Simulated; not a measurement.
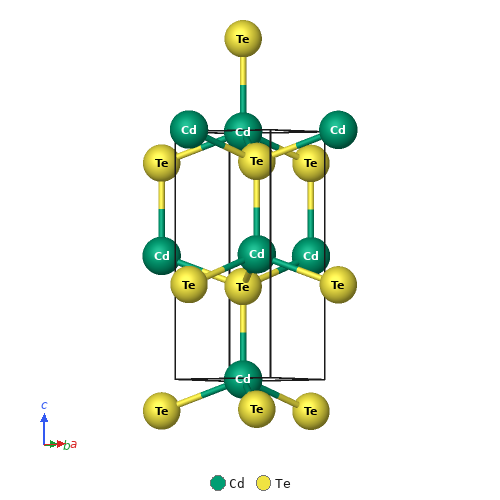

CdTe (space group P6_3mc, No. 186). Coordinates: the geometry relaxed with DFT PBE, scalar-relativistic, plane waves, PAW; the starting structure was generated, so it need not be a known form of this composition.

Bonds are taken as Cd–Te below 3.2 Å; no other contact counts. Simplification: prune 0- and 1-connected atoms, fold 2-connected ones into links.

### What kind of net remains, and which atoms are its nodes?

A uninodal 4-connected, three-periodic net: Cd and Te are 4-connected nodes.

### Which named net is it?

It is the lon net, known from lonsdaleite, wurtzite and tridymite.

### Is the net interpenetrated?

It is a single net, without interpenetration.

### Give the first ten terms of the coordination sequence (nodes one, two, three … edges away).

Cd and Te: 4, 12, 25, 44, 67, 96, 130, 170, 214, 264.

The simplified net, drawn on the atoms' positions. Nodes are coloured by element. Short stubs are edges that leave the cut-out.

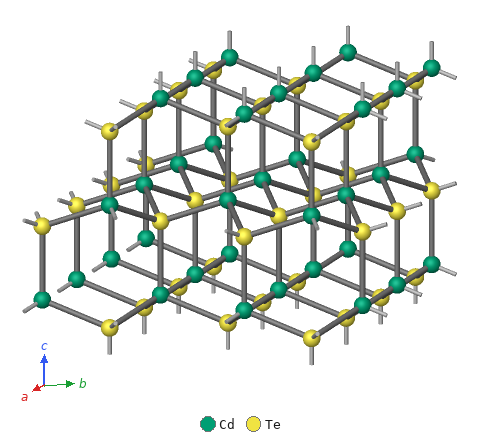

The PBE cell relaxation behind this (4 atoms in its input) took 48 s of wall time on one thread (processor not recorded). The program was a development build.
